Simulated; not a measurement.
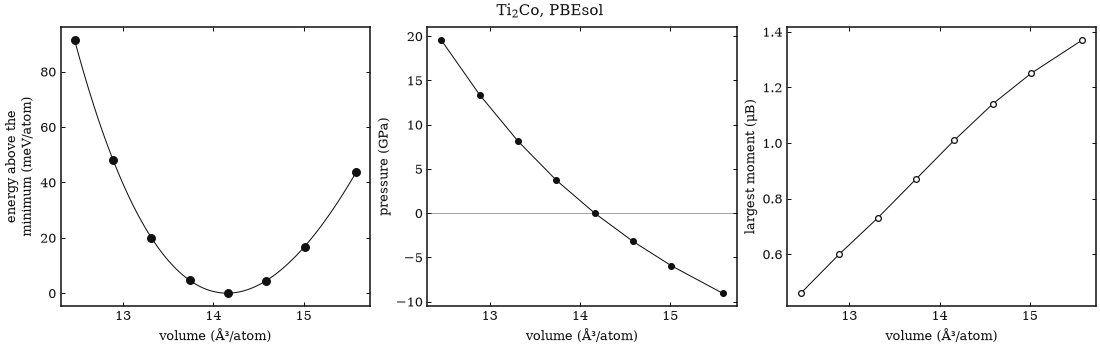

The picture above shows the energy above the minimum, pressure and largest moment against volume for Ti₂Co, space group Fd-3m (No. 227).

The given structure:
```
Ti Co
1.0
     0.00000    3.48951    3.48951
     3.48951    0.00000    3.48951
     3.48951    3.48951    0.00000
Ti Co
4 2
Cartesian
  0.8724 0.8724 0.8724
  0.8724 2.6171 2.6171
  2.6171 2.6171 0.8724
  2.6171 0.8724 2.6171
  3.4895 3.4895 3.4895
  5.2343 5.2343 5.2343
```

Computed with an electronic-structure code: third-order Birch-Murnaghan fit to density functional energies at scaled volumes of the given relaxed cell, shape and atoms relaxed at each volume (as far as symmetry leaves them free); energies count from the fitted minimum; plane waves with PAW datasets, Γ-centred k mesh. Level: PBEsol, collinear spin. The state reached is ferromagnetic.

- wave cutoff: 420 eV
- k mesh: 10×10×10
- occupations: Gaussian
- smearing width: 0.1 eV

**What equilibrium volume and bulk modulus follow from the curve?**

A third-order Birch–Murnaghan fit gives V0 = 14.15 Å³/atom, B0 = 115 GPa and B′ = 4.4.

**Read off the course of the pressure.**

It falls from 19.56 GPa at volume 12.464 Å³/atom to −9.04 GPa at 15.580 Å³/atom, and changes sign near 14.16 Å³/atom.

Wall time of the runs with 6 atoms in the input, where recorded: PBEsol single point (7 runs), 22 to 26 s each; PBEsol cell relaxation, 1.8 min. They ran on one thread of Intel Xeon 6975P-C (Granite Rapids). Each time covers all that its run computed. The hosts were shared, so the times are rough. The program was a development build.
